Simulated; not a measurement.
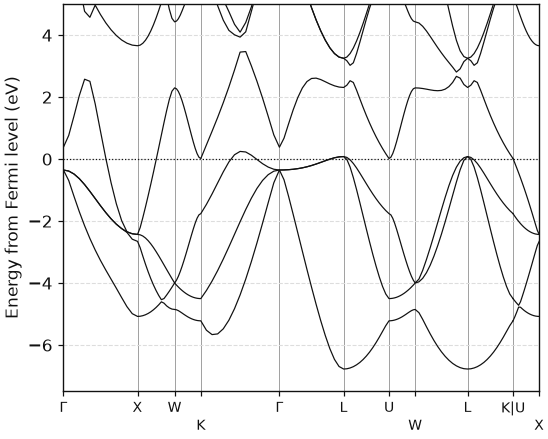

Band structure. Energies are counted from the Fermi level.

Question: Which Bravais lattice do the labels of the path belong to?

Answer: A face-centred cubic lattice: the path Γ–X–W–K–Γ–L–U–W–L–K|U–X runs through the special points of its Brillouin zone.

The material is rocksalt InP, space group Fm-3m (No. 225), 2 atoms in the primitive cell; cubic a = 5.538 Å.

Computed with an electronic-structure code: PBEsol, built-in PAW, no spin polarisation, no spin-orbit coupling, 8×8×8 k mesh, 420 eV cutoff, Fermi-Dirac smearing of 0.05 eV.

Question: Is there a gap at the Fermi level?

Answer: A metal: bands cross the Fermi level along this path.

Question: Which levels at X lie nearest to the Fermi level?

Answer: At X the nearest levels lie 2.43 eV below and 3.66 eV above the Fermi level.

Spin-orbit coupling is left out, which matters for In. The PAW data sets were made with another functional. The k mesh is thin for a metal, so its Fermi level is uncertain. The cell is at −3 GPa in this functional. The usual form of InP is zincblende.

The PBEsol band structure behind this (2 atoms in its input) took 2.4 s of wall time on 2 threads of Arm Neoverse V1, with a peak memory of 0.33 GiB. The command was `dft run input.yaml --threads 2 --pin off --max-ram 5632MiB --backend cpu --events-out ev --progress --plain --runs-dir out`. The host was shared, so the time is rough. The program was a development build.
